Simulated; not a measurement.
The coordinates of a crystal:

```xyz
16
Lattice="5.4912 0.0000 0.0000 0.0000 5.4912 0.0000 0.0000 0.0000 5.4912" Properties=species:S:1:pos:R:3 pbc="T T T"
Al    0.0000    0.0000    0.0000
Fe    2.7456    0.0000    0.0000
Fe    1.3728    4.1184    4.1184
Fe    1.3728    1.3728    4.1184
Al    0.0000    2.7456    2.7456
Fe    2.7456    2.7456    2.7456
Fe    1.3728    1.3728    1.3728
Fe    1.3728    4.1184    1.3728
Al    2.7456    0.0000    2.7456
Fe    0.0000    0.0000    2.7456
Fe    4.1184    4.1184    1.3728
Fe    4.1184    1.3728    1.3728
Al    2.7456    2.7456    0.0000
Fe    0.0000    2.7456    0.0000
Fe    4.1184    1.3728    4.1184
Fe    4.1184    4.1184    4.1184
```

Before looking at a picture, describe the arrangement of atoms.

Formula: AlFe$_{3}$. The lattice is face-centred cubic and the space group Fm-3m (No. 225). The arrangement is known as D0₃ (BiF₃ or Fe₃Al type). In the cell are 4 Al, 12 Fe, which makes 4 formula units. Al is surrounded by eight Fe in a cubic arrangement at 2.38 Å. Fe takes two kinds of site: 4b with eight Fe in a cubic arrangement at 2.38 Å; 8c with four Al and four Fe in a cubic arrangement (2.38 Å to Al, 2.38 Å to Fe). Not all metal-metal contacts are counted. The bonds build a three-dimensional framework.

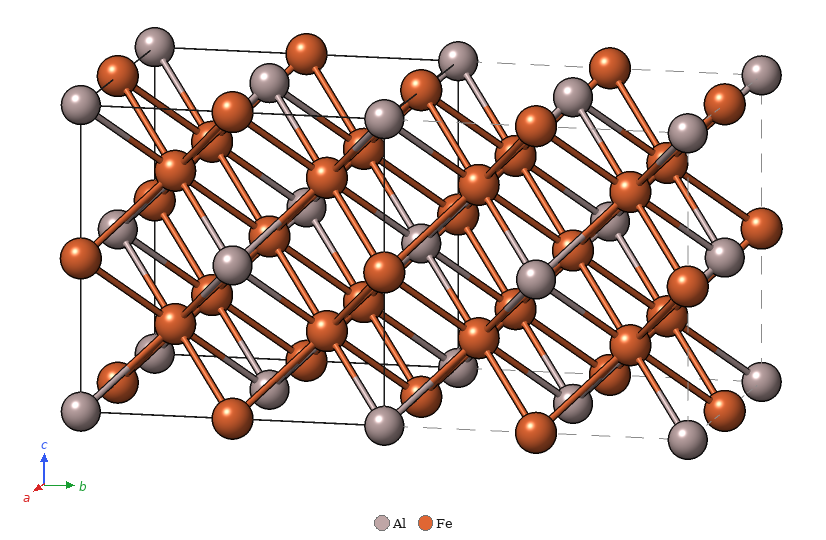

Ball-and-stick representation of a periodic structure, projected slightly off an axis. The conventional unit cell (solid box) is repeated to 1×2×1 cells.

The structure comes from a structure listed in the Materials Project. The cell was then strained or its atoms displaced on purpose. It went into a calculation with the program.

At this level of theory the cell isn't at rest (compressed, at 28 GPa), so its distances can differ from those at equilibrium, the more so the softer the solid.

Cost: the run behind this (4 atoms in its input) took 39 s on 2 threads of Intel Xeon Platinum 8488C (Sapphire Rapids), with a peak memory of 0.73 GiB. Command: `dft run input.yaml --threads 2 --pin off --max-ram 6144MiB --backend cpu --events-out ev --progress --plain --runs-dir out`. The host was shared, and the program was a development build.
